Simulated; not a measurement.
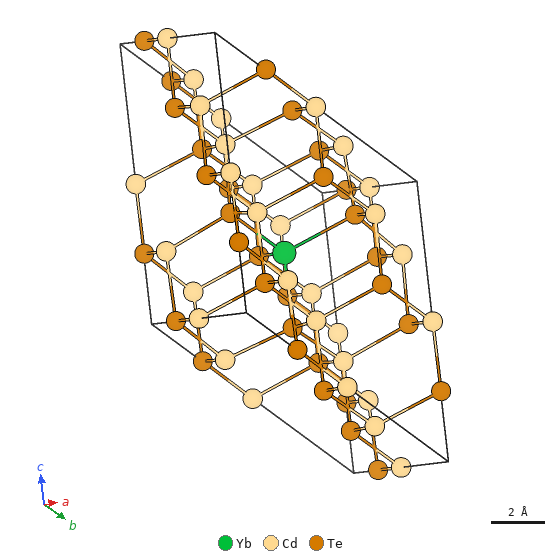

The image is a ball-and-stick drawing of a crystal, viewed from a general direction. The frame is the supercell; atoms at its boundary are shown with their periodic copies. The host is CdTe, in a cell of 32 sites, and the cell carries a charge of +1.

What kind of defect was put in?

Ytterbium on a cadmium site (a substitutional impurity). It is bonded to four Te in a tetrahedral arrangement at about 3.1 Å.

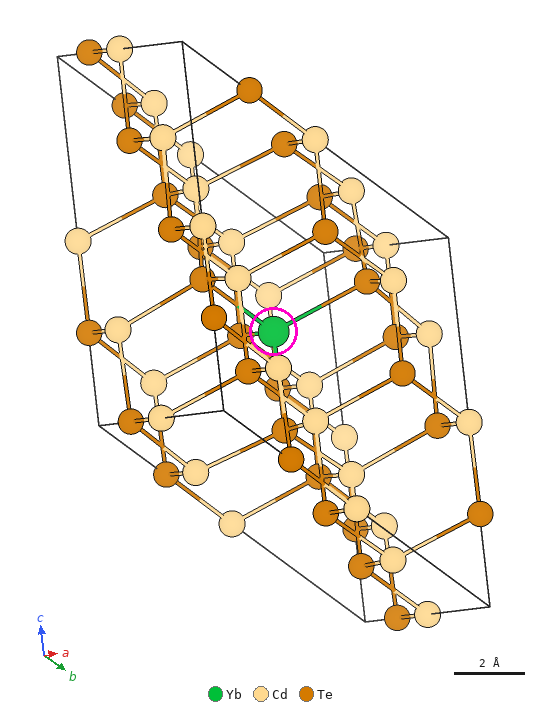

The same cell with a ring at the defect's site.

The atoms were relaxed in the host's cell with the program, DFT PBE+U, scalar-relativistic, plane waves, PAW.

Timing: the PBE+U relaxation behind this (32 atoms in its input) took 3.6 min (wall time) on 8 threads of Arm Neoverse V2, with a peak memory of 7.1 GiB. The machine was shared with other jobs. The program was a development build.
